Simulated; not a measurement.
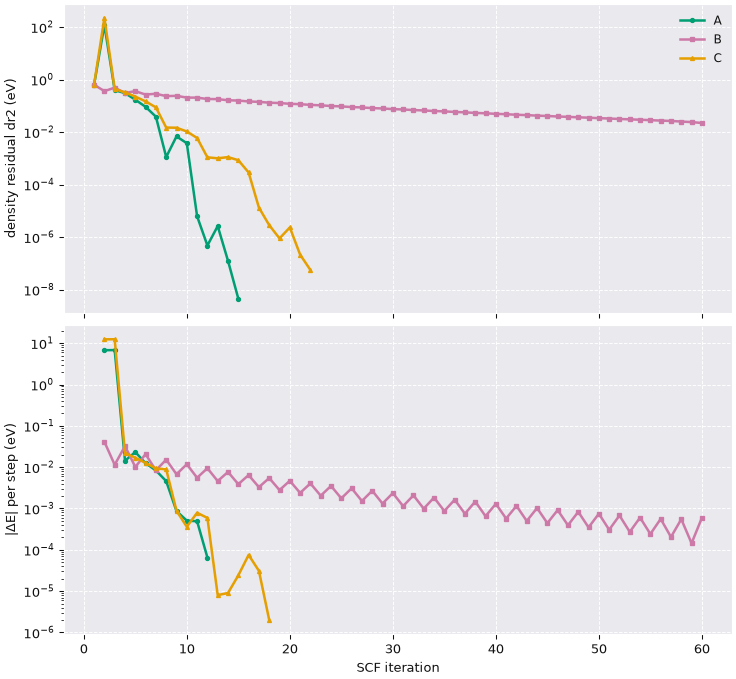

Several SCF runs on one cell, each with SCF settings of its own.
System: YbH2 (Pnma, 12 atoms in the cell).
Method: DFT, PBE, PAW, plane waves, scalar-relativistic; cutoff 420 eV, 3×5×3 k-mesh, Gaussian smearing of 0.1 eV.
All start from atomic densities corrected by a trained network.
Iteration limit: 60.

A: Anderson, beta 0.8, history 12, no preconditioner
B: linear mixing, beta 0.2, no preconditioner
C: Broyden, beta 1.0, history 16, no preconditioner

> Which runs converged, and in how many iterations?

Run A converged in 15 iterations. Run C converged in 22 iterations. Run B stopped unconverged after 60 (slow but unfinished convergence).

> Which is quickest by iteration count?

Run A (Anderson, beta 0.8, history 12, no preconditioner), with 15 against 22 for the next.

The converged runs agree in energy within 1 meV per atom.

Time and hardware: 3 timed runs behind this (inputs of 12 atoms; 1 unconverged or failed) lasted 5.7 to 21 s of wall time each, on 2 threads of Arm Neoverse V1. The hosts were shared, and the program was a development build.
